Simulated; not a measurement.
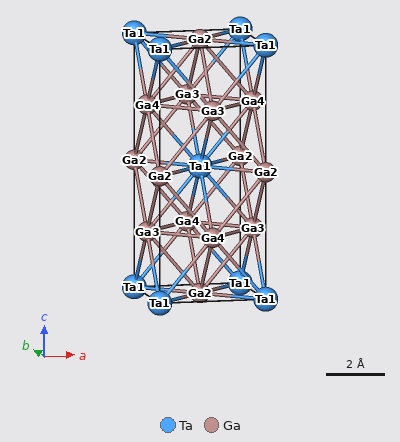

**Figure 1.** The structure as given in the input (ball-and-stick view of the cell 2 times as large as that of the calculation, set on its symmetry axes, seen slightly off an axis; atoms are numbered from 1 in the order of the input).

# TaGa₃: geometry relaxation (part 1 of 2)

TaGa₃ (4 atoms in the cell), computed with DFT PBE, scalar-relativistic, plane waves, PAW, no spin polarisation.

The structure derives from an entry of the Crystallography Open Database. Figures and captions count atoms from 1; the log counts them from 0 in places.

**Output**
```
Engine: dft, x86_64-unknown-linux-gnu
Pseudopotentials: kind: paw
Pseudopotential: Ta, paw, valence charge 13, recommended cutoff 420 eV (normal), Ta.paw
Pseudopotential: Ga, paw, valence charge 13, recommended cutoff 420 eV (normal), Ga.paw
Functional definition: PBE
  parameter kappa = 0.804
  parameter beta = 0.06672455060314922
  exchange = pbe_x(kappa = kappa, mu = beta*pi^2/3)
  correlation = pbe_c(beta = beta)
Crystal: 4 atoms, lattice volume = 64.208 Å³
Basis set: ecut = 420 eV, 1267 PW (Γ), exchange–correlation on 72×72×72 points (8 copies of the dense FFT grid, shifted against one another)
Bands: 32, of which v1, the nominal top of the filled ones, is band 26 counted from 1 (25 counted from 0)
Symmetry: 16 space group operations
Space group: I4/mmm (ITA 139), of the structure as read, at distance tolerance 4.0e-5 Å
k-points: 349 of 4096
Non-local potential: Ta, projectors of the file, l = 0: 3, l = 1: 2, l = 2: 2, l = 3: 1
Non-local potential: Ga, projectors of the file, l = 0: 2, l = 1: 2, l = 2: 3, l = 3: 1
PAW form: soft (Blöchl's): semilocal exchange-correlation on the pseudo side does not see the compensation charge
PAW one-centre angular grid: Ta, 590 points (default); XC on 64 Gauss nodes
PAW one-centre angular grid: Ga, 590 points (default); XC on 64 Gauss nodes
Initial density: superposition of atomic densities (neutral atoms: chi_scale 0, normalization atom), corrected by the library's trained network
Initial wavefunctions: pseudopotential atomic-orbital guess
Functional: x = pbe(κ = 0.804, μ = 0.2195149727645171), c = pbe(β = 0.06672455060314922)
SCF iter   1: F=—  HF=-21281.942518 eV  |F-HF|=—  |Δ(HF+E_count)|=         —  Δρ=3.28e-3  dr2=9.12e-3  ethr=1.77e-3  ⟨swp⟩=5.7  Hψ=50012  notcnv=0
preconditioner: auto → Kerker (q_TF=auto, 2.634 Å⁻¹)  [metal: Δε(μ)=0.010 eV  Ē_g=14.474 eV  σ=0.100 eV  W_gap=0.06  n_scr=14 (ndim 8)  ℏωp=30.7 eV  f_vac=0.000  D(μ)=0.84/eV (n_scr^D=2)]
SCF iter   2: F=—  HF=-21281.941438 eV  |F-HF|=—  |Δ(HF+E_count)|=   1.08e-3  Δρ=1.58e-3  dr2=1.35e-3  ethr=1.75e-5  ⟨swp⟩=1.1  Hψ=14022  notcnv=0
SCF iter   3: F=—  HF=-21281.941387 eV  |F-HF|=—  |Δ(HF+E_count)|=   5.14e-5  Δρ=5.40e-4  dr2=2.21e-4  ethr=2.59e-6  ⟨swp⟩=2.0  Hψ=17201  notcnv=0
SCF iter   4: F=—  HF=-21281.941334 eV  |F-HF|=—  |Δ(HF+E_count)|=   5.29e-5  Δρ=2.23e-4  dr2=3.81e-5  ethr=4.26e-7  ⟨swp⟩=2.0  Hψ=18337  notcnv=0
SCF iter   5: F=—  HF=-21281.941325 eV  |F-HF|=—  |Δ(HF+E_count)|=   9.19e-6  Δρ=4.92e-5  dr2=1.78e-6  ethr=7.32e-8  ⟨swp⟩=2.4  Hψ=17211  notcnv=0
SCF iter   6: F=-21281.941325 eV  HF=-21281.941325 eV  |F-HF|=9.31e-8  |Δ(HF+E_count)|=   1.69e-8  Δρ=1.17e-5  dr2=5.77e-8  ethr=1.92e-10  ⟨swp⟩=9.9  Hψ=85219  notcnv=0
SCF 1 converged in 6 iterations: F = -21281.941325 eV  dr2 = 5.77e-8
  greatest PAW one-centre occupation: 0.999 electrons in one spin orbital (limit 2), on the Ta atom at site 0 (counted from 0), in its partial waves of l = 0
relax step   1: F+E_penalty+E_count = -21281.94132485 eV  Δ(F+E_penalty+E_count) = +0.000e0 eV  max|allowed force component| = 1.908e-17 eV/Å  Δτ_max = 0.0000 Å  P = +0.287 GPa  Ω = 64.208 Å³  (6 SCF iters, dr2 threshold 1.00e-7 eV, accepted)
Crystal: 4 atoms, lattice volume = 63.434 Å³
Basis set: ecut = 420 eV, 1283 PW (Γ), exchange–correlation on 72×72×72 points (8 copies of the dense FFT grid, shifted against one another)
Initial density: handed on by an earlier stage of this run
Initial wavefunctions: those handed on with the density
iter 1 solved again at ethr=3.39e-5 eV; its pass at ethr=3.10e-3 eV (dr2=1.76e-2 eV) is discarded
SCF iter   1: F=—  HF=-21281.958706 eV  |F-HF|=—  |Δ(HF+E_count)|=         —  Δρ=4.47e-3  dr2=1.82e-2  ethr=3.39e-5  ⟨swp⟩=1.4  Hψ=65898  notcnv=0
preconditioner: auto → Kerker (q_TF=auto, 2.639 Å⁻¹)  [metal: Δε(μ)=0.010 eV  Ē_g=14.551 eV  σ=0.100 eV  W_gap=0.05  n_scr=14 (ndim 8)  ℏωp=30.9 eV  f_vac=0.000  D(μ)=0.86/eV (n_scr^D=2)]
SCF iter   2: F=—  HF=-21281.955074 eV  |F-HF|=—  |Δ(HF+E_count)|=   3.63e-3  Δρ=2.80e-3  dr2=8.26e-3  ethr=3.39e-5  ⟨swp⟩=1.0  Hψ=11171  notcnv=0
SCF iter   3: F=—  HF=-21281.952484 eV  |F-HF|=—  |Δ(HF+E_count)|=   2.59e-3  Δρ=5.55e-4  dr2=1.91e-4  ethr=1.59e-5  ⟨swp⟩=2.0  Hψ=18690  notcnv=0
SCF iter   4: F=—  HF=-21281.952447 eV  |F-HF|=—  |Δ(HF+E_count)|=   3.71e-5  Δρ=2.71e-4  dr2=4.13e-5  ethr=3.67e-7  ⟨swp⟩=2.0  Hψ=19766  notcnv=0
SCF iter   5: F=—  HF=-21281.952419 eV  |F-HF|=—  |Δ(HF+E_count)|=   2.83e-5  Δρ=1.09e-4  dr2=1.31e-5  ethr=7.95e-8  ⟨swp⟩=2.0  Hψ=16514  notcnv=0
SCF iter   6: F=—  HF=-21281.952415 eV  |F-HF|=—  |Δ(HF+E_count)|=   4.26e-6  Δρ=2.69e-5  dr2=9.35e-7  ethr=2.51e-8  ⟨swp⟩=2.0  Hψ=18801  notcnv=0
SCF iter   7: F=-21281.952414 eV  HF=-21281.952414 eV  |F-HF|=1.08e-7  |Δ(HF+E_count)|=   2.83e-7  Δρ=9.17e-6  dr2=7.48e-8  ethr=7.69e-10  ⟨swp⟩=11.4  Hψ=96273  notcnv=0
SCF 2 converged in 7 iterations: F = -21281.952414 eV  dr2 = 7.48e-8
relax step   2: F+E_penalty+E_count = -21281.95241411 eV  Δ(F+E_penalty+E_count) = -1.109e-2 eV  max|allowed force component| = 3.816e-17 eV/Å  Δτ_max = 0.0000 Å  P = +1.511 GPa  Ω = 63.434 Å³  energy of the carried Pulay correction = +4.308e-4 eV  (7 SCF iters, dr2 threshold 4.00e-7 eV, accepted)
Crystal: 4 atoms, lattice volume = 64.194 Å³
iter 1 solved again at ethr=7.66e-6 eV; its pass at ethr=3.10e-3 eV (dr2=3.98e-3 eV) is discarded
SCF iter   1: F=—  HF=-21281.967422 eV  |F-HF|=—  |Δ(HF+E_count)|=         —  Δρ=1.94e-3  dr2=3.62e-3  ethr=7.66e-6  ⟨swp⟩=2.0  Hψ=61213  notcnv=0
preconditioner: auto → Kerker (q_TF=auto, 2.634 Å⁻¹)  [metal: Δε(μ)=0.016 eV  Ē_g=14.520 eV  σ=0.100 eV  W_gap=0.09  n_scr=14 (ndim 8)  ℏωp=30.7 eV  f_vac=0.000  D(μ)=0.92/eV (n_scr^D=2)]
SCF iter   2: F=—  HF=-21281.966697 eV  |F-HF|=—  |Δ(HF+E_count)|=   7.25e-4  Δρ=1.16e-3  dr2=1.40e-3  ethr=6.96e-6  ⟨swp⟩=1.2  Hψ=11228  notcnv=0
SCF iter   3: F=—  HF=-21281.966293 eV  |F-HF|=—  |Δ(HF+E_count)|=   4.04e-4  Δρ=3.18e-4  dr2=9.79e-5  ethr=2.70e-6  ⟨swp⟩=2.3  Hψ=18246  notcnv=0
SCF iter   4: F=—  HF=-21281.966240 eV  |F-HF|=—  |Δ(HF+E_count)|=   5.26e-5  Δρ=1.56e-4  dr2=2.07e-5  ethr=1.88e-7  ⟨swp⟩=2.0  Hψ=19203  notcnv=0
SCF iter   5: F=—  HF=-21281.966234 eV  |F-HF|=—  |Δ(HF+E_count)|=   6.14e-6  Δρ=4.96e-5  dr2=2.48e-6  ethr=3.98e-8  ⟨swp⟩=2.0  Hψ=18704  notcnv=0
SCF iter   6: F=-21281.966234 eV  HF=-21281.966234 eV  |F-HF|=4.90e-8  |Δ(HF+E_count)|=   6.85e-7  Δρ=1.11e-5  dr2=1.08e-7  ethr=7.69e-10  ⟨swp⟩=8.3  Hψ=86262  notcnv=0
SCF 3 converged in 6 iterations: F = -21281.966234 eV  dr2 = 1.08e-7
relax step   3: F+E_penalty+E_count = -21281.96623351 eV  Δ(F+E_penalty+E_count) = -1.382e-2 eV  max|allowed force component| = 1.041e-17 eV/Å  Δτ_max = 0.0000 Å  P = +0.013 GPa  Ω = 64.194 Å³  energy of the carried Pulay correction = +6.619e-5 eV  (6 SCF iters, dr2 threshold 4.00e-7 eV, accepted)
iter 1 solved again at ethr=3.67e-9 eV; its pass at ethr=3.10e-3 eV (dr2=1.91e-6 eV) is discarded
SCF iter   1: F=—  HF=-21281.966250 eV  |F-HF|=—  |Δ(HF+E_count)|=         —  Δρ=6.00e-5  dr2=3.11e-6  ethr=3.67e-9  ⟨swp⟩=3.1  Hψ=59034  notcnv=0
preconditioner: auto → Kerker (q_TF=auto, 2.634 Å⁻¹)  [metal: Δε(μ)=0.036 eV  Ē_g=14.504 eV  σ=0.100 eV  W_gap=0.20  n_scr=14 (ndim 8)  ℏωp=30.7 eV  f_vac=0.000  D(μ)=0.89/eV (n_scr^D=2)]
SCF iter   2: F=—  HF=-21281.966250 eV  |F-HF|=—  |Δ(HF+E_count)|=   7.76e-7  Δρ=3.78e-5  dr2=1.35e-6  ethr=3.67e-9  ⟨swp⟩=1.0  Hψ=11184  notcnv=0
SCF iter   3: F=—  HF=-21281.966249 eV  |F-HF|=—  |Δ(HF+E_count)|=   3.87e-7  Δρ=8.58e-6  dr2=4.15e-8  ethr=2.59e-9  ⟨swp⟩=2.7  Hψ=19315  notcnv=0
SCF iter   4: F=-21281.966249 eV  HF=-21281.966249 eV  |F-HF|=6.34e-9  |Δ(HF+E_count)|=   1.84e-8  Δρ=3.34e-6  dr2=6.79e-9  ethr=3.16e-11  ⟨swp⟩=8.2  Hψ=74250  notcnv=0
SCF 4 converged in 4 iterations: F = -21281.966249 eV  dr2 = 6.79e-9
relax step   4: F+E_penalty+E_count = -21281.96624914 eV  Δ(F+E_penalty+E_count) = -1.563e-5 eV  max|allowed force component| = 1.388e-17 eV/Å  Δτ_max = 0.0000 Å  P = +0.011 GPa  Ω = 64.194 Å³  energy of the carried Pulay correction = +6.770e-5 eV  (4 SCF iters, dr2 threshold 1.64e-8 eV, accepted)
Initial wavefunctions: pseudopotential atomic-orbital guess (no wavefunctions were taken with the density)
iter 1 solved again at ethr=6.75e-9 eV; its pass at ethr=3.10e-3 eV (dr2=3.51e-6 eV) is discarded
SCF iter   1: F=—  HF=-21281.965942 eV  |F-HF|=—  |Δ(HF+E_count)|=         —  Δρ=3.72e-4  dr2=1.90e-6  ethr=6.75e-9  ⟨swp⟩=3.1  Hψ=82261  notcnv=0
SCF iter   2: F=—  HF=-21281.966130 eV  |F-HF|=—  |Δ(HF+E_count)|=   1.89e-4  Δρ=1.89e-4  dr2=4.95e-7  ethr=3.65e-9  ⟨swp⟩=1.0  Hψ=11168  notcnv=0
SCF iter   3: F=—  HF=-21281.966196 eV  |F-HF|=—  |Δ(HF+E_count)|=   6.55e-5  Δρ=2.48e-6  dr2=1.69e-9  ethr=9.52e-10  ⟨swp⟩=1.0  Hψ=11168  notcnv=0
SCF iter   4: F=—  HF=-21281.966196 eV  |F-HF|=—  |Δ(HF+E_count)|=   1.88e-9  Δρ=7.74e-7  dr2=5.51e-10  ethr=3.25e-12  ⟨swp⟩=2.0  Hψ=18875  notcnv=0
SCF iter   5: F=—  HF=-21281.966196 eV  |F-HF|=—  |Δ(HF+E_count)|=  4.37e-11  Δρ=2.84e-7  dr2=1.28e-10  ethr=1.06e-12  ⟨swp⟩=2.4  Hψ=17513  notcnv=0
SCF iter   6: F=-21281.966196 eV  HF=-21281.966196 eV  |F-HF|=3.64e-12  |Δ(HF+E_count)|=  1.82e-11  Δρ=9.14e-8  dr2=8.62e-12  ethr=1.00e-12  ⟨swp⟩=6.0  Hψ=50164  notcnv=0
SCF 5 converged in 6 iterations: F = -21281.966196 eV  dr2 = 8.62e-12
relax step   5: F+E_penalty+E_count = -21281.96619573 eV  Δ(F+E_penalty+E_count) = +5.341e-5 eV  max|allowed force component| = 1.735e-17 eV/Å  Δτ_max = 0.0000 Å  P = +0.010 GPa  Ω = 64.194 Å³  stress off target by 1.61e-2 GPa  SCF on the basis re-selected at this cell (its energy is not comparable with the rows above)  (6 SCF iters)
```

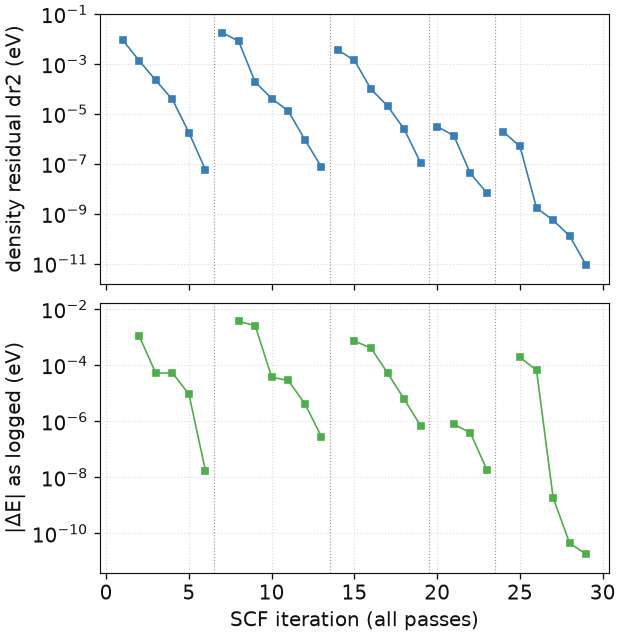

**Figure 2.** Convergence of the self-consistent field: density residual dr2 and size of the energy change against the SCF iteration. The dotted lines part the SCF passes of the relaxation: geometry steps, rejected trials and re-solves on a re-selected basis. The 5 passes take 4 to 7 iterations each, 29 in all.

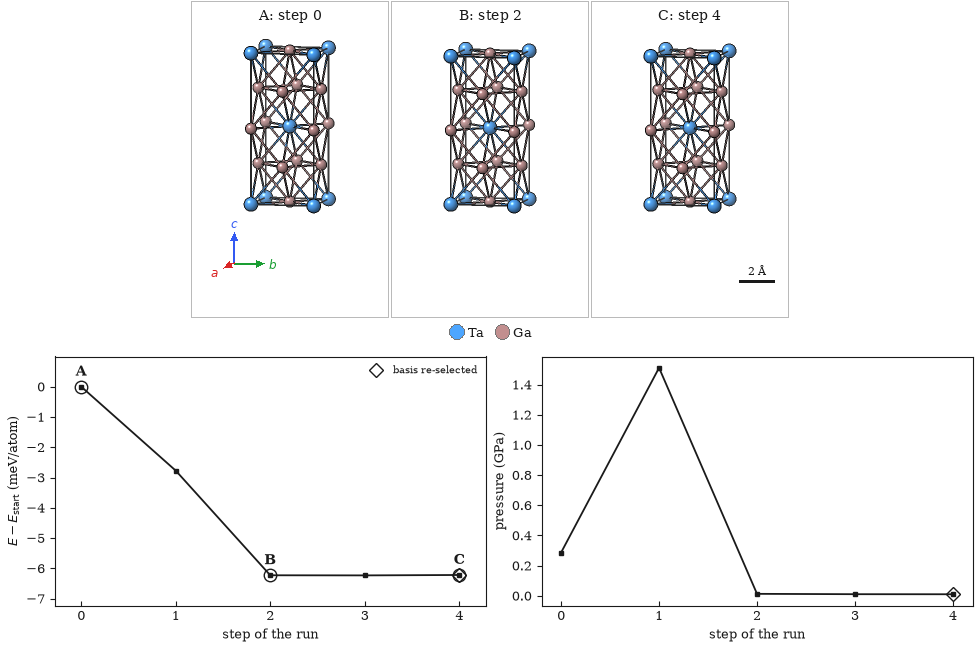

**Figure 3.** Frames of the relaxation (ball-and-stick view of the cell 2 times as large as that of the calculation, set on its symmetry axes, seen slightly off an axis) above the curves, on which the letters mark them (the first geometry is step 0 here and step 1 in the log).

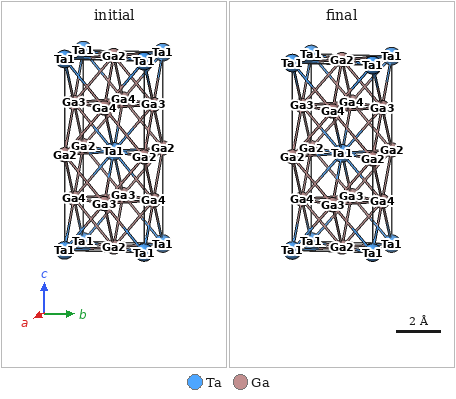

**Figure 4.** Before (left) and after (right) the relaxation, at one scale (ball-and-stick view of the cell 2 times as large as that of the calculation, set on its symmetry axes, seen slightly off an axis). After 3 geometry steps the energy has fallen by 6.2 meV per atom. All forces vanish by symmetry, so only the cell relaxes. Pressure: 0.29 GPa at the start and 0.01 GPa at the end. The atoms keep their places relative to the cell (all moves are under 0.005 Å). The drawn cell changes at constant volume: a = b 3.790 → 3.829 Å (+1.0 %), c 8.940 → 8.756 Å (−2.1 %). Among the contacts that change: Ga3–Ga4 2.680 → 2.708 Å, Ta1–Ga2 2.680 → 2.708 Å, Ta1–Ga3 2.930 → 2.908 Å, Ga2–Ga3 2.930 → 2.908 Å. The space group stays I4/mmm (No. 139). A last SCF at the same geometry on a re-selected plane-wave basis shifts the energy by +0.0 meV per atom. (Atoms are counted from 1 in the order of the input.)

Run time: the PBE cell relaxation behind this (4 atoms in its input) took 3.5 min on one thread of AMD EPYC 7R43 (Zen 3). The command was `dft run input.yaml --threads 1 --pin off --max-ram 2560MiB --backend cpu --events-out ev --progress --plain --runs-dir out`. The host was shared with other jobs. The program was a development build.
